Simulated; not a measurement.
A series of calculations on LiF

### Scan

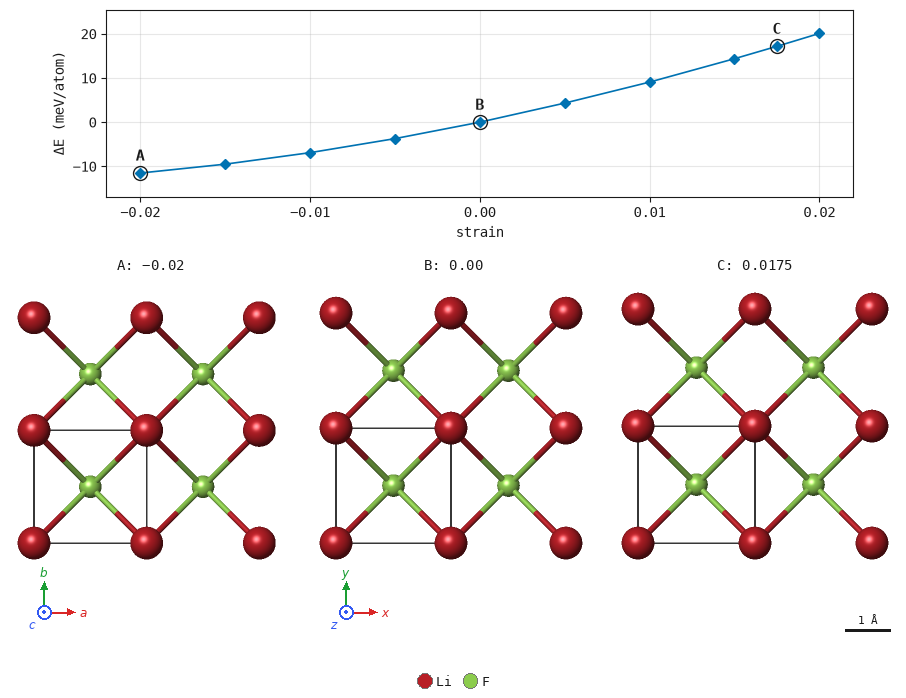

A scan of a crystal of LiF (Pm-3m): the cell is strained equally along x and y, with the atoms kept at their fractional coordinates. x, y and z are the Cartesian axes of the input. The lettered frames are marked on the plot. A ball-and-stick model of the cell of the calculation, repeated 2 × 2 × 3 with one cell outlined, seen along the c axis.

Theory: DFT LDA, scalar-relativistic, plane waves, PAW. Settings: plane-wave cutoff 420 eV; k-point mesh 10 × 10 × 10; occupations gaussian; smearing width 0.05 eV; no spin polarisation. Energies (free energies at the smearing named) are counted from the cell as listed in its source, which wasn't relaxed.

> What does the scan show?

The lowest computed point lies at the strain −0.02 (−11.5 meV/atom). The energy is still falling at the end of the range, so the minimum along this coordinate lies there or beyond. The unrelaxed reference is under a pressure of −7.7 GPa, which tilts the curve. The distortion takes the space group from Pm-3m to P4/mmm. At the strain −0.02 the cell of the drawing goes a 2.560 → 2.508 Å, b 2.560 → 2.508 Å.

The computed points:

| strain | ΔE (meV/atom) |
| --- | --- |
| −0.0200 | −11.5 |
| −0.0150 | −9.5 |
| −0.0100 | −6.9 |
| −0.0050 | −3.7 |
| 0.0000 | 0.0 |
| 0.0050 | 4.3 |
| 0.0100 | 9.1 |
| 0.0150 | 14.4 |
| 0.0175 | 17.2 |
| 0.0200 | 20.1 |

### Scan

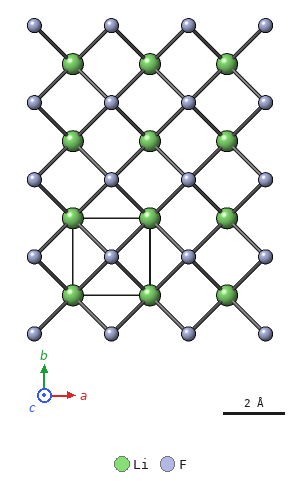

Crystalline LiF (Pm-3m): the cell is strained equally along x and y and separately along z, with the atoms kept at their fractional coordinates. x, y and z are the Cartesian axes of the input. The picture shows the reference cell. A ball-and-stick model of the cell of the calculation, repeated 2 × 3 × 3 with one cell outlined, seen along the c axis.

All numbers below come from an electronic-structure code, DFT LDA, scalar-relativistic, plane waves, PAW. (plane-wave cutoff 420 eV; k-point mesh 10 × 10 × 10; occupations gaussian; smearing width 0.05 eV; no spin polarisation). Energies (free energies at the smearing named) are counted from the cell as listed in its source, which wasn't relaxed.

```xyz
2
Lattice="2.5595 0.0000 0.0000 0.0000 2.5595 0.0000 0.0000 0.0000 2.5595" Properties=species:S:1:pos:R:3 pbc="T T T"
Li    0.0000    0.0000    0.0000
F     1.2798    1.2798    1.2798
```

Q: Give the energy at each point on a grid with rows −0.050, −0.025, 0.000, 0.025, 0.050 and columns −0.050, −0.025, 0.000, 0.025, 0.050 (strain along x and y; strain along z).

A: Rows: strain along x and y; columns: strain along z; values in meV/atom.

```
        −0.050  −0.025  0.000  0.025  0.050
−0.050   −19.7   −19.3   −9.8    7.6   31.9
−0.025   −19.7   −20.7  −12.9    2.6   25.0
 0.000    −3.2    −6.0    0.0   13.6   33.9
 0.025    26.8    22.2   26.3   37.9   55.8
 0.050    67.9    61.3   63.3   72.7   88.4
```

In pairs of (strain along x and y; strain along z): the lowest computed point lies at (−0.025, −0.025) (−20.7 meV/atom), the highest at (0.050, 0.050) (88.4 meV/atom). The valley is tilted: raising the in-plane strain is eased by raising the strain along z. Over the ranges scanned the energy rises more along the first axis, the in-plane strain. The pressure runs from −12.9 GPa at (0.050, 0.050) to 4.0 GPa at (−0.050, −0.050).

As a map, interpolated between the computed points (dots):

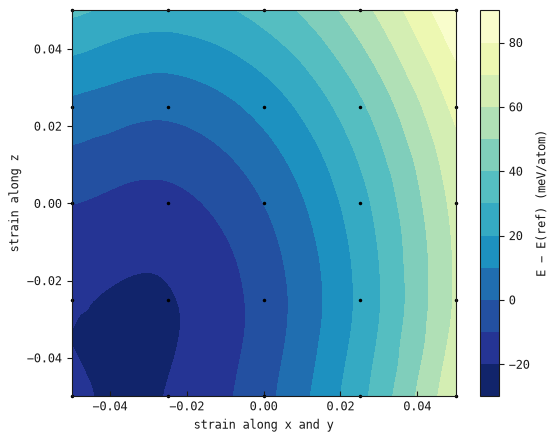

### Energy map

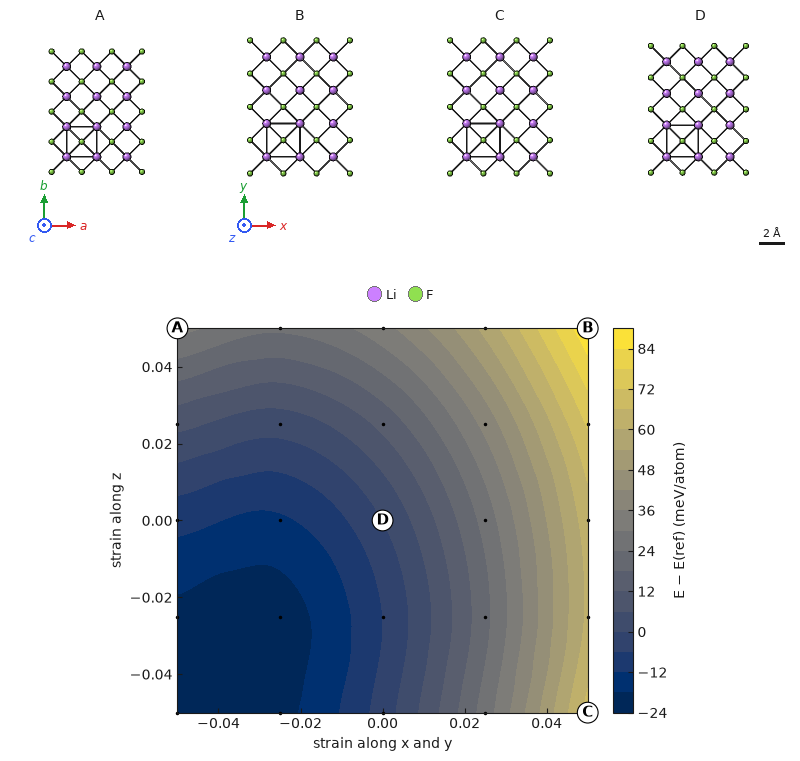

Crystalline LiF (Pm-3m): the cell is strained equally along x and y and separately along z, with the atoms kept at their fractional coordinates. x, y and z are the Cartesian axes of the input. The map is interpolated between the computed points (dots). The lettered frames are marked on it. The picture is a ball-and-stick view of the cell of the calculation, repeated 2 × 3 × 3 with one cell outlined, seen along the c axis.

The calculation used DFT LDA, scalar-relativistic, plane waves, PAW. Set-up: plane-wave cutoff 420 eV; k-point mesh 10 × 10 × 10; occupations gaussian; smearing width 0.05 eV; no spin polarisation. Energies (free energies at the smearing named) are counted from the cell as listed in its source, which wasn't relaxed.

Question: Where is the lowest point of the map, and what else does it tell?

Answer: In pairs of (strain along x and y; strain along z): the lowest computed point lies at (−0.025, −0.025) (−20.7 meV/atom), the highest at (0.050, 0.050) (88.4 meV/atom). The valley is tilted: raising the in-plane strain is eased by raising the strain along z. Over the ranges scanned the energy rises more along the first axis, the in-plane strain. The pressure runs from −12.9 GPa at (0.050, 0.050) to 4.0 GPa at (−0.050, −0.050). The frames lie at A (−0.050, 0.050): 31.9 meV/atom, B (0.050, 0.050): 88.4 meV/atom, C (0.050, −0.050): 67.9 meV/atom, D (0.000, 0.000): 0.0 meV/atom.

Timing: 34 of the runs behind this (LDA single point; inputs of 2 atoms) took 0.87 to 2.2 s of wall time each (median 1.6 s), on one thread (processor not recorded). Launch command: `dft run input.yaml --threads 1 --pin off --max-ram 1228MiB --backend cpu --events-out ev --progress --plain --runs-dir out`. The program was a development build.
